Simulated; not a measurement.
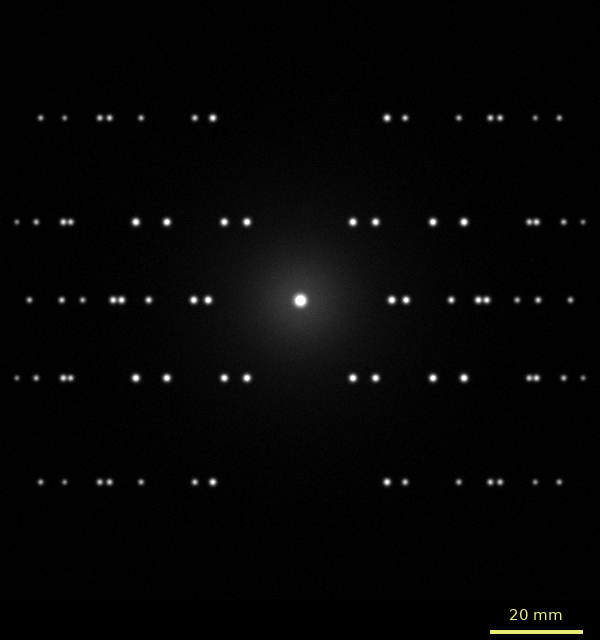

Simulated X-ray rotation photograph: Mo Kα radiation (λ = 0.7107 Å), cylindrical film of radius 57.3 mm unrolled, rotation axis vertical and normal to the beam, kinematic intensities without Lorentz or polarisation factors, the film spanning ±63° about the beam; spots down to d = 0.68 Å.

Measure the layer lines and find the identity period along the axis.

Answer. The first layer line lies 17.1 mm from the equator, so tan ν = 0.299, sin ν = 0.286 and the period is λ/sin ν = 2.48 Å. Further lines follow at 40.0 mm.

The crystal is Co, space group Fm-3m (No. 225), a = 3.513 Å. Structure: the geometry relaxed with DFT r2SCAN, scalar-relativistic, plane waves, PAW.

About which axis was it rotated?

Answer. About [110] (or an equivalent direction), whose length in the conventional cell is 4.968 Å; the F centring shortens the period to 1/2 of it.

Run time: the r2SCAN cell relaxation behind this took 2.5 min on one thread (processor not recorded). The program was a development build.
